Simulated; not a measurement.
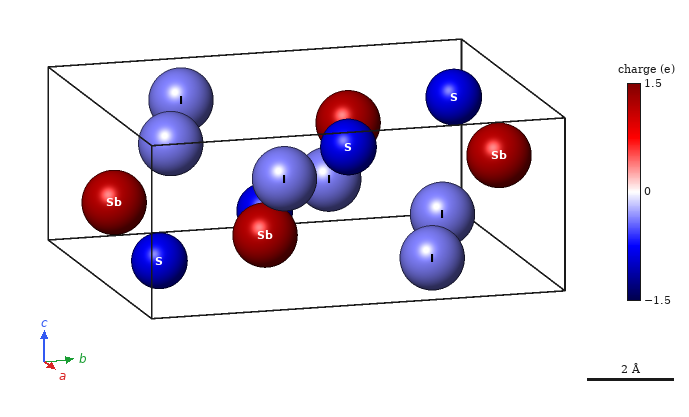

We look at a spheres-only model of the crystal slightly off an axis. The outline marks the simulation cell. The atoms of this SbSI cell are coloured by their Bader charge.

Method used: DFT, PAW plane waves, r2SCAN. It ran with plane waves up to 500 eV, 3×3×6 k-mesh, Fermi-Dirac smearing of 0.01 eV, no spin polarisation.

Q: Interpret the colouring.

A: Most positive: Sb; most negative: S. Charges: about Sb +1.2 e; S -0.8 e; I -0.4 e.

The geometry is that of a structure as deposited in the Crystallography Open Database, scaled to 100.6 % of the listed volume, without relaxation. A calculation with the program used it as input.

At this level of theory the cell isn't at rest (force components up to 1.0 eV/Å), so its distances can differ from those at equilibrium, the more so the softer the solid.

Run time: the run behind this (12 atoms in its input) took 4 min on one thread (processor not recorded). The program was a development build.
